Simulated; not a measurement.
**Ti: single-point calculation**

The run: single-point calculation of Ti (8 atoms in the cell). Method and program: DFT PBEsol, scalar-relativistic, plane waves, PAW, no spin polarisation.

The structure derives from an entry of the Crystallography Open Database. It belongs to a series of runs on one base structure; here: all atoms moved at random (sigma 0.06 A a component), cell strained at random (sigma 0.05). Figures and captions count atoms from 1; the log counts them from 0 in places.

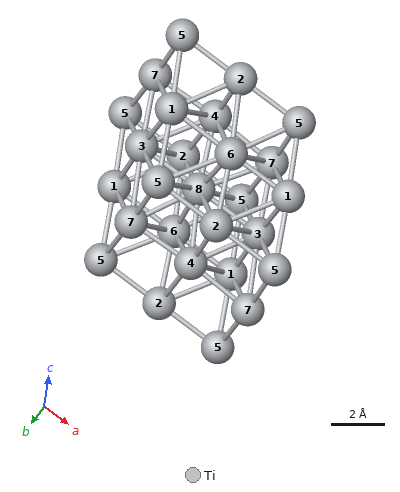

**Figure 1.** The structure as given in the input (ball-and-stick view of the reduced cell, seen at an oblique angle; atoms are numbered from 1 in the order of the input). An atom can appear more than once, as a periodic image. Near neighbours in the periodic cell (some may lie outside the picture): Ti has 12 Ti at 2.69 to 3.15 Å.

### Input
```yaml
crystal:
  lattice:
    - [3.753522864, -4.3533168386, -0.0617261893]
    - [3.9513504059, 0.2595537312, 4.0064102856]
    - [-0.1220355212, -4.4136261705, 3.8688920755]
  atoms:
    - { symbol: Ti, position: [0.4936405515, 0.0040891967, 0.002238697] }
    - { symbol: Ti, position: [0.5039694595, -0.0041708552, 0.493783676] }
    - { symbol: Ti, position: [0.5133448787, 0.4941373937, -0.0059272134] }
    - { symbol: Ti, position: [0.4986785405, 0.5078462372, 0.5122560011] }
    - { symbol: Ti, position: [0.0021256831, -0.0057157521, -0.0038820917] }
    - { symbol: Ti, position: [-0.0204018511, 0.0074391418, 0.5125246276] }
    - { symbol: Ti, position: [-0.0118025275, 0.4983809063, 0.0077650447] }
    - { symbol: Ti, position: [0.0204452653, 0.4979937315, 0.4812412587] }
basis:
  ecutwfc: 420
kpoints:
  mp_grid: { grid: [10, 10, 10] }
hamiltonian:
  xc: pbesol
scf:
  occupations: { method: gaussian, width: 0.15 }
output:
  forces: true
  stress: true
  eigenvalues: true
  write_density: true
  write_potential: true
  elf: true
  volumetric_format: npy
```

Hardware: 2 threads of Intel Xeon (Granite Rapids), 192 GiB of memory available, shared host.

Command:
```bash
dft run input.yaml --threads 2 --pin off --max-ram 5120MiB --backend cpu --events-out ev --progress --plain --runs-dir out
```

### The program's output
```
Engine: dft, x86_64-unknown-linux-gnu
Pseudopotentials: kind: paw
Pseudopotential: Ti, paw, valence charge 12, recommended cutoff 420 eV (normal), Ti.paw
Functional definition: PBEsol
  exchange = pbesol_x
  correlation = pbesol_c
Crystal: 8 atoms, lattice volume = 139.896 Å³
Basis set: ecut = 420 eV, 2731 PW (Γ), exchange–correlation on 80×80×80 points (8 copies of the dense FFT grid, shifted against one another)
Bands: 58, of which v1, the nominal top of the filled ones, is band 48 counted from 1 (47 counted from 0)
Symmetry: 1 space group operations
Space group: P1 (ITA 1), of the structure as read, at distance tolerance 5.2e-5 Å
k-points: 504 of 1000 (time reversal used)
Non-local potential: Ti, projectors of the file, l = 0: 3, l = 1: 2, l = 2: 3, l = 3: 1
PAW form: soft (Blöchl's): semilocal exchange-correlation on the pseudo side does not see the compensation charge
PAW frozen core: Ti, regenerated for the run's functional, and the local potential with it (the file was generated under x = pbe(κ = 0.804, μ = 0.2195149727645171), c = pbe(β = 0.06672455060314922))
PAW one-centre angular grid: Ti, 590 points (default); XC on 64 Gauss nodes
Initial density: superposition of atomic densities (neutral atoms: chi_scale 0, normalization atom), corrected by the library's trained network
Initial wavefunctions: pseudopotential atomic-orbital guess
Functional: x = pbesol(κ = 0.804, μ = 0.12345679012345678), c = pbesol(β = 0.046)
SCF iter   1: F=—  HF=-19790.317852 eV  |F-HF|=—  |Δ(HF+E_count)|=         —  Δρ=6.46e-3  dr2=4.05e-2  ethr=1.77e-3  ⟨swp⟩=5.5  Hψ=112716  notcnv=0
preconditioner: auto → Kerker (q_TF=auto, 2.562 Å⁻¹)  [metal: Δε(μ)=0.001 eV  Ē_g=2.316 eV  σ=0.150 eV  W_gap=0.00  n_scr=38 (ndim 8)  ℏωp=17.8 eV  f_vac=0.000  D(μ)=16.06/eV (n_scr^D=222)]
SCF iter   2: F=—  HF=-19790.304196 eV  |F-HF|=—  |Δ(HF+E_count)|=   1.37e-2  Δρ=2.80e-3  dr2=7.65e-3  ethr=4.22e-5  ⟨swp⟩=2.2  Hψ=44604  notcnv=0  defer=1
SCF iter   3: F=—  HF=-19790.302429 eV  |F-HF|=—  |Δ(HF+E_count)|=   1.77e-3  Δρ=4.29e-4  dr2=1.31e-4  ethr=7.97e-6  ⟨swp⟩=3.0  Hψ=61064  notcnv=0  defer=1
SCF iter   4: F=—  HF=-19790.302464 eV  |F-HF|=—  |Δ(HF+E_count)|=   3.54e-5  Δρ=1.26e-4  dr2=1.64e-5  ethr=1.36e-7  ⟨swp⟩=3.0  Hψ=56085  notcnv=0  defer=1
SCF iter   5: F=—  HF=-19790.302463 eV  |F-HF|=—  |Δ(HF+E_count)|=   1.01e-6  Δρ=2.75e-5  dr2=1.13e-6  ethr=1.71e-8  ⟨swp⟩=3.0  Hψ=57735  notcnv=0  defer=5
SCF iter   6: F=-19790.302463 eV  HF=-19790.302463 eV  |F-HF|=2.12e-8  |Δ(HF+E_count)|=   2.47e-7  Δρ=5.01e-6  dr2=3.80e-8  ethr=1.04e-10  ⟨swp⟩=12.0  Hψ=182811  notcnv=0
SCF 1 converged in 6 iterations: F = -19790.302463 eV  dr2 = 3.80e-8
  Residual-converged pass: ⟨swp⟩=1.0  Hψ=31259  notcnv=0  max |occ|·‖R‖ = 7.1e-9 eV (tolerance 1.0e-8 eV)  dr2=3.80e-8  dr2_onsite=2.98e-9  max |Δocc| = 7.7e-11
  greatest PAW one-centre occupation: 0.999 electrons in one spin orbital (limit 2), on the Ti atom at site 4 (counted from 0), in its partial waves of l = 0
```

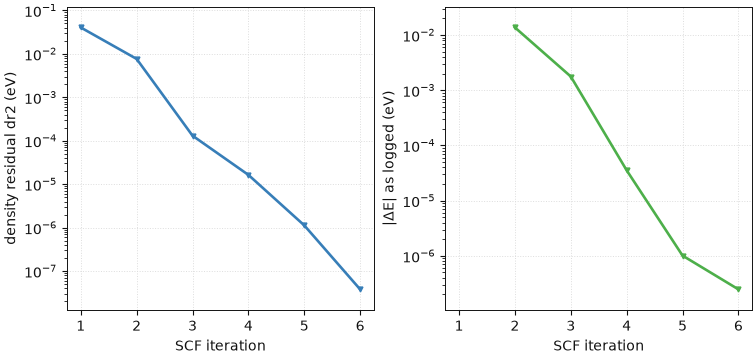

**Figure 2.** Convergence of the self-consistent field: density residual dr2 and size of the energy change against the SCF iteration. The residual falls at every step.

```
SCF converged after 6 iterations
Free energy (F): -19790.302463 eV
Harris-Foulkes:  -19790.302463 eV  (|F-HF|=2.12e-8)
Internal energy: -19790.119565 eV  (E = F + TS)
E sigma→0 (E₀):  -19790.211014 eV
Entropy (-TS):   -0.182898 eV (-22.862 meV/atom)
Fermi energy:    12.967424 eV
--- Per-component energies (eV) ---
  E_band       = -1270.099973
  E_kinetic    = 2177.519686
  E_local      = -6568.924430  (includes V_loc(G=0)·N_el)
  E_nonlocal   = 77.030048
  E_hartree    = 2689.742981
  E_xc         = -772.048710
  E_vxc        = -969.983664  (∫ρ·V_xc dr)
  E_paw        = -8180.640494  (= ΣΔE_a)
  E_vpaw       = -1365.220368  (= ΣTr[D̂ρ^β])
  E_aug_tail   = 0.000946  (compensation charges beyond the density's cutoff)
  E_ewald      = -9213.914668
  E_core_change = 1.115074  (= ΣΔE_core)
  E_smearing   = -0.182898  (= −TS)
  E_closure    = 0.000000  (closes the sum)
  Σ components = -19790.302463   (vs F -19790.302463, Δ=0.00e0)
--- Forces (eV/Å), atoms counted from 1 ---
  atom   1  Ti    -0.23867230    -0.03345665     0.16943305
  atom   2  Ti     0.23494999     0.06007500     0.28676272
  atom   3  Ti     0.08886995     0.08235148    -0.11512225
  atom   4  Ti    -0.26048379     0.00872644    -0.36328607
  atom   5  Ti    -0.05513144    -0.02518066    -0.03497144
  atom   6  Ti     0.26619749    -0.06312080    -0.29541279
  atom   7  Ti     0.24507553    -0.08826492     0.01669103
  atom   8  Ti    -0.28080257     0.05886603     0.33590174
  max |Σ_I F_I| component: 4.08e-6 eV/Å
--- Stress (GPa, compression-positive) ---
       -3.484393      -3.295443      -0.452826
       -3.295444      -7.461989      -1.850457
       -0.452826      -1.850457      -4.262039
  P = ⅓ Tr σ = -5.0695 GPa (-50.695 kbar)
--- Band table (eV; the first three rows and the last of 504) ---
  k-point 0: bands = ["-43.4175", "-43.3160", "-43.2939", "-43.2808", "-43.2739", "-43.2655", "-43.2203", "-43.2128", "-20.1051", "-20.0959", "-20.0926", "-20.0497", "-20.0471", "-20.0403", "-20.0091", "-19.7794", "-19.7726", "-19.6011", "-19.5781", "-19.5473", "-19.5425", "-19.5344", "-19.5098", "-19.4861", "-19.4539", "-19.4356", "-19.4195", "-19.4061", "-19.3981", "-19.3625", "-19.3457", "-19.3364", "6.9839", "10.3961", "10.4242", "10.4812", "10.4921", "10.4980", "10.5051", "10.5117", "11.3341", "11.3802", "11.5119", "12.8765", "13.0774", "13.1404", "13.1699", "13.2376", "13.4508", "13.6848", "13.9262", "14.0843", "14.1947", "14.3466", "14.3929", "14.4253", "14.4389", "14.4863"]
  k-point 1: bands = ["-43.4143", "-43.3141", "-43.2941", "-43.2833", "-43.2736", "-43.2649", "-43.2224", "-43.2140", "-20.0944", "-20.0889", "-20.0755", "-20.0440", "-20.0386", "-20.0300", "-20.0013", "-19.7792", "-19.7718", "-19.6027", "-19.5821", "-19.5592", "-19.5388", "-19.5317", "-19.5070", "-19.4978", "-19.4573", "-19.4378", "-19.4224", "-19.4117", "-19.4051", "-19.3712", "-19.3594", "-19.3466", "7.0649", "10.4271", "10.4570", "10.4736", "10.5244", "10.5481", "10.5544", "10.5673", "11.3735", "11.4120", "11.5536", "12.9198", "13.0192", "13.0882", "13.1135", "13.2297", "13.4781", "13.5874", "13.8475", "13.8876", "14.1417", "14.2239", "14.3686", "14.4247", "14.4580", "14.4798"]
  k-point 2: bands = ["-43.4050", "-43.3093", "-43.2971", "-43.2874", "-43.2737", "-43.2625", "-43.2285", "-43.2176", "-20.0731", "-20.0598", "-20.0301", "-20.0265", "-20.0150", "-20.0018", "-19.9795", "-19.7779", "-19.7665", "-19.6073", "-19.5924", "-19.5848", "-19.5403", "-19.5269", "-19.5233", "-19.4989", "-19.4689", "-19.4539", "-19.4439", "-19.4327", "-19.4048", "-19.4042", "-19.3966", "-19.3598", "7.3035", "10.2424", "10.5963", "10.6250", "10.6550", "10.6790", "10.6909", "10.7282", "11.4829", "11.5025", "11.6749", "12.7170", "12.9137", "13.0118", "13.1493", "13.1682", "13.4316", "13.4888", "13.5452", "13.6482", "13.8314", "14.0478", "14.4095", "14.4594", "14.5111", "14.5307"]
  k-point 503: bands = ["-43.3511", "-43.3384", "-43.3084", "-43.3001", "-43.2600", "-43.2503", "-43.2437", "-43.2303", "-19.9991", "-19.9866", "-19.9838", "-19.9712", "-19.8552", "-19.8351", "-19.7625", "-19.7260", "-19.7168", "-19.7046", "-19.6812", "-19.6613", "-19.6555", "-19.6052", "-19.6034", "-19.5691", "-19.5643", "-19.5452", "-19.5218", "-19.5005", "-19.4218", "-19.4069", "-19.3671", "-19.3659", "8.8794", "8.8947", "10.9075", "10.9891", "11.2044", "11.2286", "11.3813", "11.4225", "11.8525", "11.9280", "12.1516", "12.1758", "12.2221", "12.3331", "12.8267", "12.8575", "13.1772", "13.2568", "13.3372", "13.5234", "13.5694", "13.7481", "13.8087", "13.9201", "14.4799", "14.7179"]
```

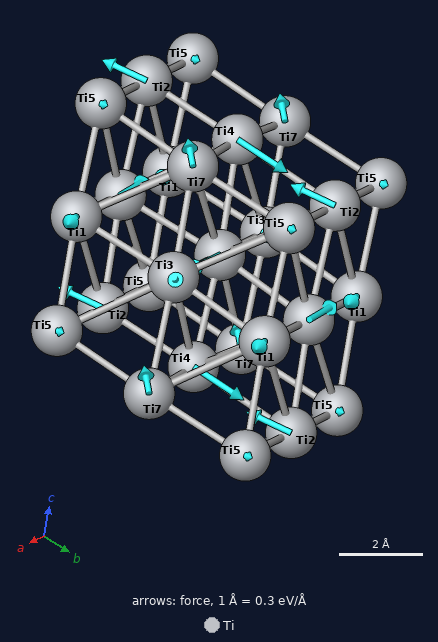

**Figure 3.** Forces on the atoms as teal arrows (ball-and-stick view of the reduced cell, seen slightly off an axis; atoms are numbered from 1 in the order of the input). The largest act on Ti4 (0.45 eV/Å); Ti8 (0.44 eV/Å); Ti6 (0.40 eV/Å); Ti2 (0.38 eV/Å), among others. The geometry is not a stationary point of this energy.

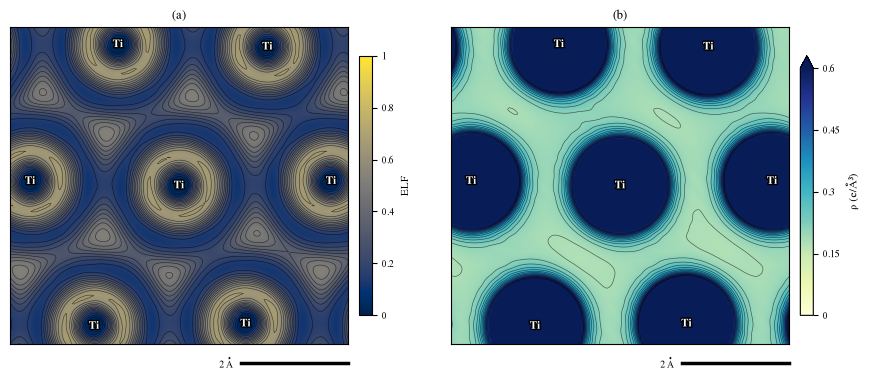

**Figure 4.** (a) electron localisation function; (b) valence pseudo-density on the (100) plane of the conventional cell. The section cuts through Ti sites. Ti–Ti (2.79 Å): ρ is about 0.2 e/Å³ halfway; the ELF is about 0.15 at the midpoint (no localised pair between them). Ti–Ti (2.84 Å): the density is about 0.19 e/Å³ at the midpoint; the ELF is about 0.20 at the midpoint (no localised pair between them). Ti–Ti (2.87 Å): the density is about 0.2 e/Å³ at the midpoint; the ELF is about 0.20 at the midpoint (no shared electron pair). Ti–Ti (2.97 Å): ρ is about 0.2 e/Å³ halfway; the ELF is about 0.30 at the midpoint (no shared electron pair). Away from the nuclei the density in this plane falls to 0.17 e/Å³ at its lowest. The strong features right at Ti lie inside the PAW spheres (semicore, d or f shells) and say nothing about bonding. The fields are those of the smooth PAW valence density.

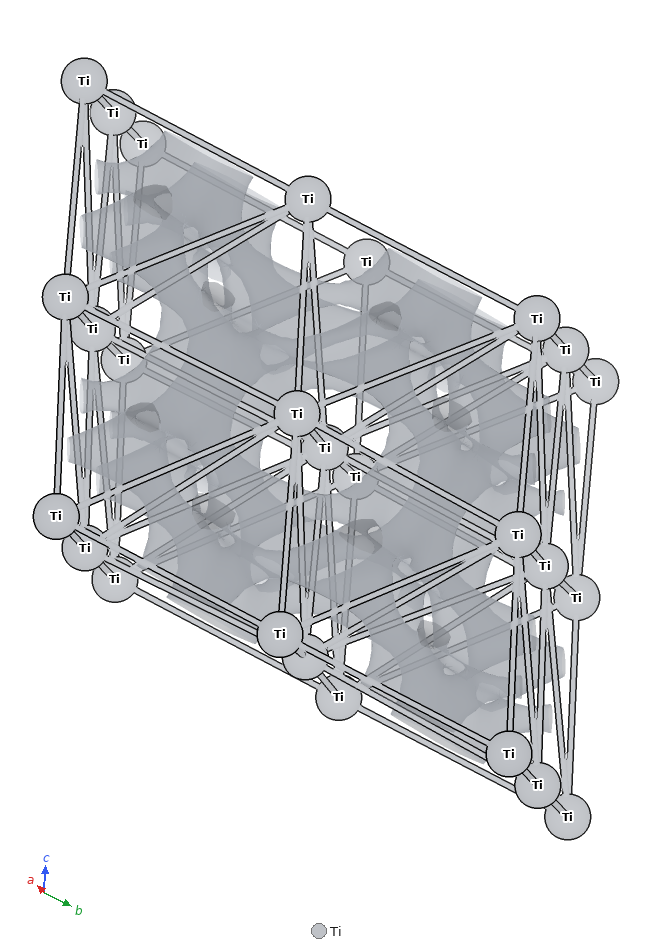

**Figure 5.** Isosurface of the ELF at 0.45 (grey), seen at an oblique angle. Only the valence region is drawn (cores and ρ < 0.01 e/Å³ removed). Sticks mark near contacts. The outline is the cell set on symmetry axes. Values along some short contacts: Ti–Ti (2.69 Å): the ELF is about 0.15 at the midpoint; no localised pair between them. Ti–Ti (2.75 Å): the ELF is about 0.15 at the midpoint (no localised pair between them).

### Results in brief

| quantity | value |
| --- | --- |
| outcome | converged |
| space group (tolerance 0.01 Å) | P1 (1) |
| electrons treated | 96 |
| free energy | −19790.3025 eV |
| Fermi energy | 12.967 eV |
| gap on the k-point mesh | none (metallic) |
| pressure | −5.07 GPa |
| largest force (length of the vector) | 0.447 eV/Å |
| wall time | 2 min (CPU time 3.9 min) |
| peak memory | 2.6 GiB |
